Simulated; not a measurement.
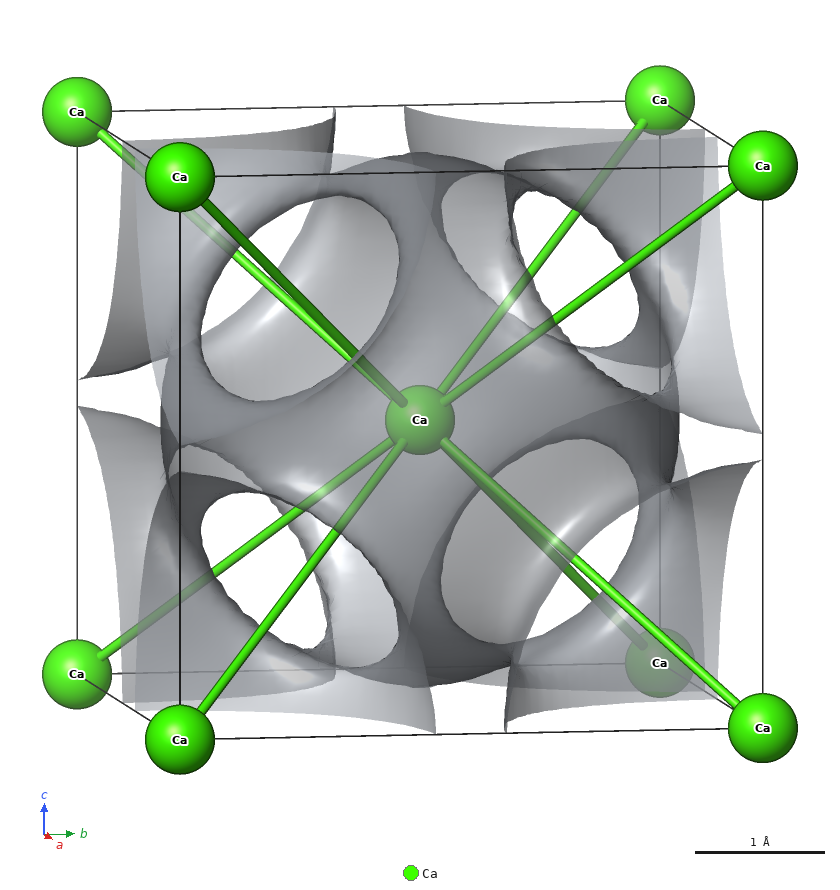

*Ca. Isosurface of the ELF at 0.55 (grey), seen slightly off an axis. Core shells and regions of very low density are left out. Sticks mark near contacts.*

Space group I4/mmm; changed on purpose from its base cell (strain +0.030 along x and y, -0.015 along z, atoms carried along).

These are results of an electronic-structure code, DFT r2SCAN, scalar-relativistic, plane waves, PAW, not measurements.

```xyz
2
Lattice="4.6144 0.0000 0.0000 0.0000 4.6144 0.0000 0.0000 0.0000 4.4128" Properties=species:S:1:pos:R:3 pbc="T T T"
Ca    0.0000    0.0000    0.0000
Ca    2.3072    2.3072    2.2064
```

Identify the bonds, lone pairs and shells in this picture.

Answer. The ELF exceeds this value in one network that runs through the whole crystal, counted in one cell of 2 atoms. Any copies at cell faces, edges or corners count once. There are no localised bonds or lone pairs at this value. Profiles from the grid: Ca–Ca (3.94 Å): the ELF is about 0.35 at the midpoint (no shared electron pair shows on this line).

Does the calculation make it a metal, or give it a gap?

Answer. It has no gap at the Fermi level in this calculation.

The r2SCAN single point behind this took 21 s of wall time on one thread of Arm Neoverse V1, with a peak memory of 0.55 GiB. The command was `dft run input.yaml --threads 1 --pin off --max-ram 2560MiB --backend cpu --events-out ev --progress --plain --runs-dir out`. The host was shared, and the program was a development build.
